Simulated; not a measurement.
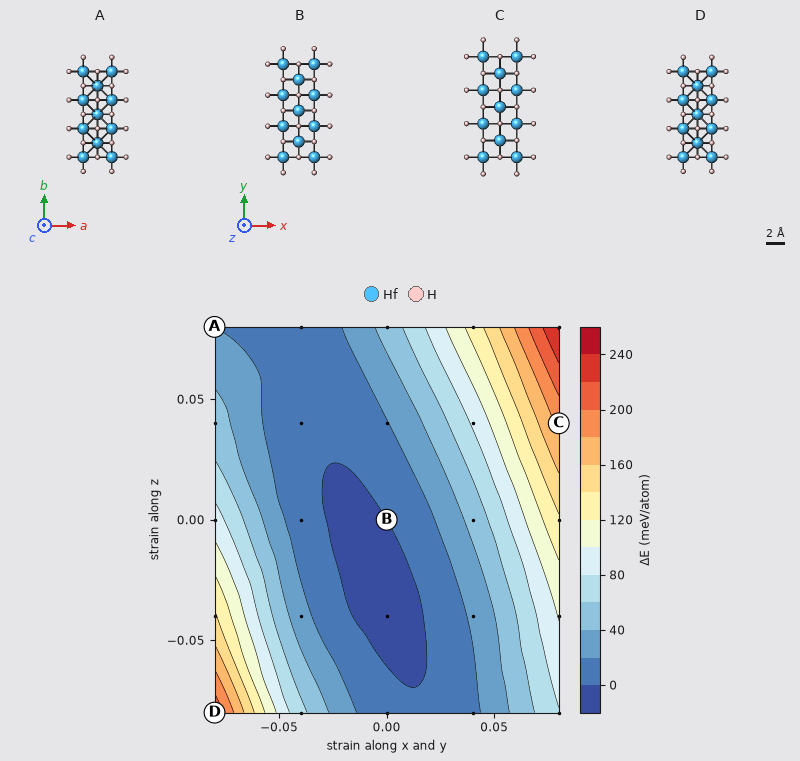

Energy scan for solid HfH2 (I4/mmm), in which the cell is strained equally along x and y and separately along z, with the atoms kept at their fractional coordinates. x, y and z are the Cartesian axes of the input. The map is interpolated between the computed points (dots). The lettered frames are marked on it. A ball-and-stick model of the conventional cell (2 times the calculation's cell), repeated 1 × 3 × 2 with one cell outlined, seen along the c axis. Lengths and directions refer to the drawn axes.

Computed with DFT PBEsol, scalar-relativistic, plane waves, PAW. Settings: plane-wave cutoff 420 eV; k-point mesh 20 × 20 × 20; occupations gaussian; smearing width 0.15 eV; no spin polarisation. Energies (free energies at the smearing named) are counted from the cell as listed in its source, which wasn't relaxed.

What does the map show?

In pairs of (strain along x and y; strain along z): the lowest computed point lies at (0.000, −0.040) (−5.2 meV/atom), the highest at (0.080, 0.080) (242.0 meV/atom). The valley is tilted: raising the in-plane strain is made harder by raising the strain along z. Over the ranges scanned the energy rises more along the first axis, the in-plane strain. The pressure runs from −24.6 GPa at (0.080, 0.080) to 51.2 GPa at (−0.080, −0.080). The frames lie at A (−0.080, 0.080): 19.7 meV/atom, B (0.000, 0.000): 0.0 meV/atom, C (0.080, 0.040): 185.1 meV/atom, D (−0.080, −0.080): 215.6 meV/atom.

Time and hardware: 25 of the runs behind this (PBEsol single point; inputs of 3 atoms) took 15 to 28 s of wall time each (median 18 s), on one thread of Arm Neoverse V1. Launch command: `dft run input.yaml --threads 1 --pin off --max-ram 2560MiB --backend cpu --events-out ev --progress --plain --runs-dir out`. The hosts were shared, and the program was a development build.
